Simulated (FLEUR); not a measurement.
# Energy of Sr along an even scaling of the cell

System: Sr (Fm-3m, 1 atom in the cell).
Method: Kohn-Sham DFT of a periodic cell, LDA, all-electron, no spin polarisation (FLEUR MaX-R8.1 (later development tree)).

The 5 runs differ only in the geometry, by an even scaling of the cell at fixed fractional positions. The structure derives from an entry of the Crystallography Open Database.

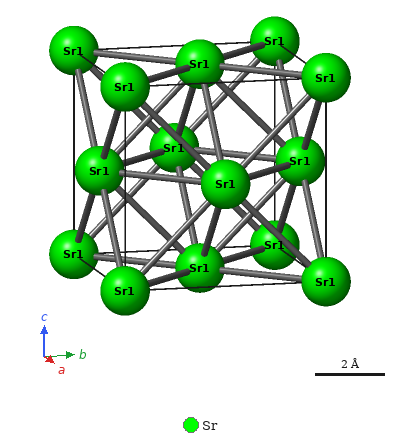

Figure 1. The structure of run 3 (ball-and-stick view of the cell 4 times as large as that of the calculation, set on its symmetry axes, seen slightly off an axis; atoms are numbered from 1 in the order of the input).

**Input of run 3**
```
<?xml version="1.0" encoding="UTF-8" standalone="no"?>
<fleurInput fleurInputVersion="0.39">
   <comment>
      Sr                                                                                                  
   </comment>
   <calculationSetup>
      <cutoffs Kmax="4.1" Gmax="12.7" GmaxXC="12.7" numbands="0"/>
      <scfLoop itmax="60" minDistance="0.00001" maxIterBroyd="15" imix="Anderson" alpha="0.05" precondParam="0.0" spinf="2.0" sdNocoIR="T"/>
      <coreElectrons ctail="T" frcor="F" kcrel="0" coretail_lmax="0"/>
      <xcFunctional name="vwn" relativisticCorrections="F"/>
      <magnetism jspins="1"/>
      <soc l_soc="F" theta="0.0" phi="0.0" spav="F"/>
      <expertModes spex="0" secvar="F"/>
      <geometryOptimization l_f="F" forcealpha="1.0" forcemix="BFGS" epsdisp="0.00001" epsforce="0.00001"/>
      <ldaU l_linMix="F" mixParam="0.05" spinf="1.0"/>
   </calculationSetup>
   <cell>
      <bzIntegration valenceElectrons="10.0" mode="hist" fermiSmearingEnergy="0.00183747">
         <kPointListSelection listName="default-1"/>
         <!-- k-points included here -->
         <xi:include xmlns:xi="http://www.w3.org/2001/XInclude" href="kpts.xml"> </xi:include>
      </bzIntegration>
      <!-- symmetry operations included here -->
      <xi:include xmlns:xi="http://www.w3.org/2001/XInclude" href="sym.xml"> </xi:include>
      <bulkLattice scale="1.0000000000">
         <bravaisMatrix>
            <row-1>    0.0000000000000000     5.7492082751768097     5.7492082751768097</row-1>
            <row-2>    5.7492082751768097     0.0000000000000000     5.7492082751768097</row-2>
            <row-3>    5.7492082751768097     5.7492082751768097     0.0000000000000000</row-3>
         </bravaisMatrix>
      </bulkLattice>
   </cell>
   <atomSpecies>
      <species name="Strontium (Sr)" element="Sr" atomicNumber="38">
         <mtSphere radius="2.66" gridPoints="879" logIncrement="0.014"/>
         <atomicCutoffs lmax="10" lnonsphr="10"/>
         <electronConfig flipSpins="F">
            <coreConfig>(1s1/2) (2s1/2) (2p1/2) (2p3/2) (3s1/2) (3p1/2) (3p3/2) (3d3/2) (3d5/2)</coreConfig>
            <valenceConfig>(4s1/2) (4p1/2) (4p3/2) (5s1/2)</valenceConfig>
         </electronConfig>
         <energyParameters s="5" p="4" d="4" f="4"/>
         <lo type="SCLO" l="0" n="4" eDeriv="0"/>
         <lo type="HELO" l="1" n="5" eDeriv="0"/>
         <lo type="HELO" l="1" n="5" eDeriv="1"/>
         <lo type="SCLO" l="2" n="4" eDeriv="2"/>
         <lo type="SCLO" l="3" n="4" eDeriv="2"/>
      </species>
   </atomSpecies>
   <atomGroups>
      <atomGroup species="Strontium (Sr)">
         <relPos label="                   1">.0000000000 .0000000000 .0000000000</relPos>
         <force calculate="T" relaxXYZ="TTT"/>
      </atomGroup>
   </atomGroups>
   <output dos="F" band="F" slice="F">
      <checks vchk="F" cdinf="F"/>
      <bandDOS minEnergy="-.5*Htr" maxEnergy="0.5*Htr" sigma="0.015" storeEVData="T"/>
      <vacuumDOS vacdos="F" integ="F" star="F" nstars="0" locx1="0.0" locy1="0.0" locx2="0.0" locy2="0.0" nstm="0" tworkf="0.0"/>
      <unfoldingBand unfoldBand="F" supercellX="1" supercellY="1" supercellZ="1"/>
      <plotting iplot="0" polar="F">
         <plot TwoD="T" vec1="  1.0  0.0  0.0" vec2="  0.0  1.0  0.0" vec3="  0.0  0.0  1.0" zero="  0.0  0.0  0.0" file="plot"/>
      </plotting>
      <chargeDensitySlicing numkpt="0" minEigenval="0.0" maxEigenval="0.0" nnne="0" pallst="F"/>
      <specialOutput eonly="F"/>
      <moessbauerParams electricFieldGradient="T" isomerShift="T" coreHyperfine="T" valenceHyperfine="T"/>
      <magneticCircularDichroism mcd="F" energyLo="-10.0" energyUp="0.0"/>
   </output>
  <!-- We include the file relax.xml here to enable relaxations (see documentation) -->
  <xi:include xmlns:xi="http://www.w3.org/2001/XInclude" href="relax.xml"> <xi:fallback/> </xi:include>
</fleurInput>
```

Command:
```bash
inpgen -f crystal.txt -profile fastHighL; fleur_MPI
```

Run 4 has the same physical settings and fractional positions; its lattice vectors (Å) are:
```
   0.000000    3.082386    3.082386
   3.082386    0.000000    3.082386
   3.082386    3.082386    0.000000
```

**Results, with one run withheld**

| run | volume per atom (Å³) | free energy per atom, from the lowest run given (meV) |
| --- | --- | --- |
| 1 | 52.940 | 0.00 |
| 2 | 54.067 | 8.20 |
| 3 | 56.319 | 28.56 |
| 4 | 58.572 | ? |
| 5 | 59.698 | 67.11 |

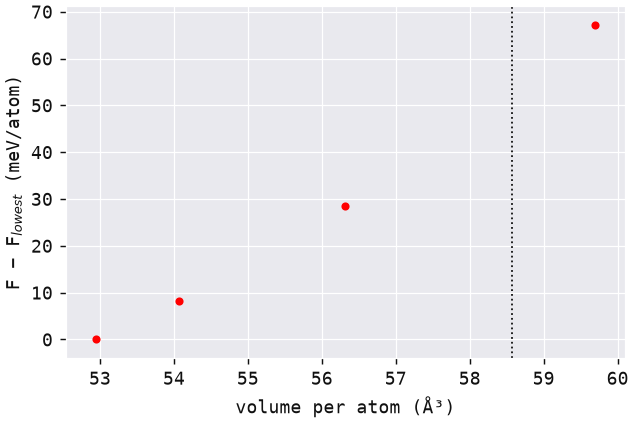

Figure 2. Free energy per atom of the runs given; the dotted line marks run 4.

Estimate the energy of run 4 from the others.

A quadratic polynomial in V^(−2/3) (the Birch–Murnaghan form), fitted to the 4 runs given, misses them by at most 0.01 meV per atom. With x = V^(−2/3) − 0.06860 Å⁻², it reads F = 22.064 − 11569 x + 8.9752e+05 x² (meV per atom). At run 4 it gives 53.36 meV per atom, and the run itself gives 53.33. The fit has no minimum inside this range.

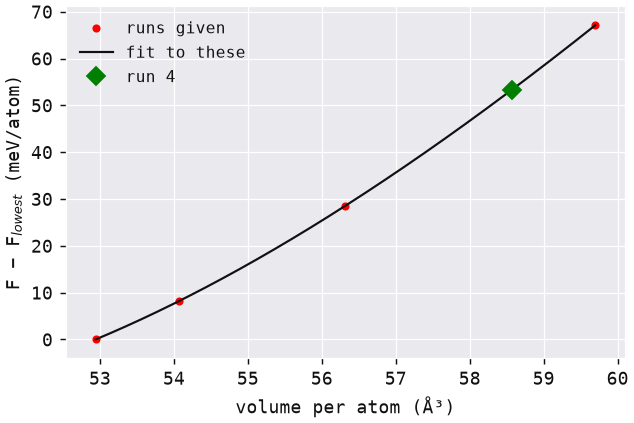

Figure 3. The fit and the withheld run.

**Output (run 4)**
```
Welcome to FLEUR        (www.flapw.de)
      MaX-Release 8.1          (www.max-centre.eu)

 ========== k-point set info ==========
 Selected k-point list: default-1
 k-point list type: mesh
 8 x 8 x 8
 Number of k points: 29

 ------------Calculation Setup---------------------------
 Number of MPI-tasks      :            1
 Number of PE/node        :            1
 Number of OMP-threads    :            1
 Most efficient MPI parallelization for:
           1          29
 Additional eigenvalue parallelization possible
 Number of basis functions:          512
 Approximate size of matrices (H+S) per k-point:         0.004 GB
 --------------------------------------------------------

 Iteration:     1   Distance:       1.45648095 me/bohr^3

 Iteration:     2   Distance:       1.38137211 me/bohr^3

 Iteration:     3   Distance:       0.24498565 me/bohr^3

 Iteration:     4   Distance:       0.13577403 me/bohr^3

 Iteration:     5   Distance:       0.02504203 me/bohr^3

 Iteration:     6   Distance:       0.00307687 me/bohr^3

 Iteration:     7   Distance:       0.00271873 me/bohr^3

 Iteration:     8   Distance:       0.00037597 me/bohr^3

 Iteration:     9   Distance:       0.00002773 me/bohr^3

 Iteration:    10   Distance:       0.00002978 me/bohr^3

 Iteration:    11   Distance:       0.00000075 me/bohr^3

 ********************************************************************
 Run finished successfully
 Stop message:
   all done
 ********************************************************************
```

Run times: 5 timed runs behind this (LDA equation of state) took 18 to 23 s of wall time each (median 20 s), on one thread of Arm Neoverse V2. The hosts were shared with other jobs, which can slow a run.
